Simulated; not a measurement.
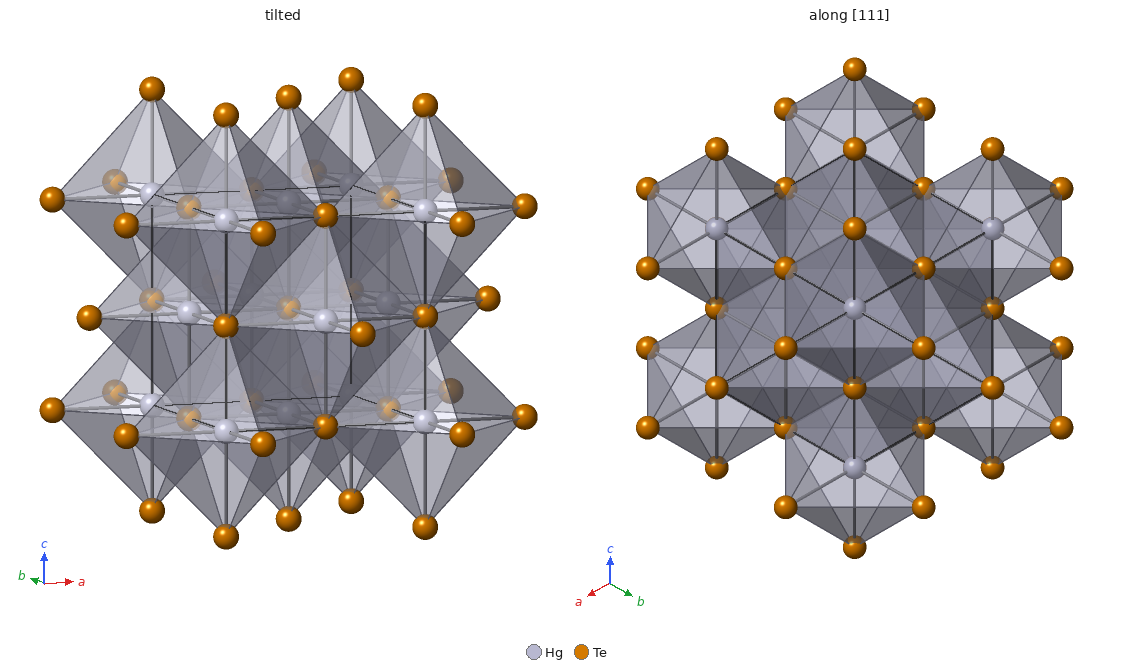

A polyhedral rendering, viewed slightly off an axis and along [111]. Atoms at the boundary of the conventional unit cell (the box) are drawn once for each face, edge or corner they touch. Some neighbours outside the box are added.

Caption:

- Its composition is HgTe.
- The lattice is face-centred cubic and the space group Fm-3m (No. 225).
- The prototype is rock salt (NaCl type).
- The cell has 8 atoms, namely 4 Hg, 4 Te.
- The polyhedra are HgTe6 octahedra; they share corners and edges.
- The coordination shell of Hg holds six Te in an octahedral arrangement. Around each Te lie six Hg in an octahedral arrangement.
- The bonds build a three-dimensional framework.

Provenance: a structure listed in the Materials Project. Earlier steps of the study may have refined or changed the cell and positions. A calculation with the program used it as input.

Run time: the PBE single point behind this (2 atoms in its input) needed 7.4 s of wall time on one thread (processor not recorded). The command was `dft run input.yaml --threads 1 --pin off --max-ram 1331MiB --backend cpu --events-out ev --progress --plain --runs-dir out`. The program was a development build.
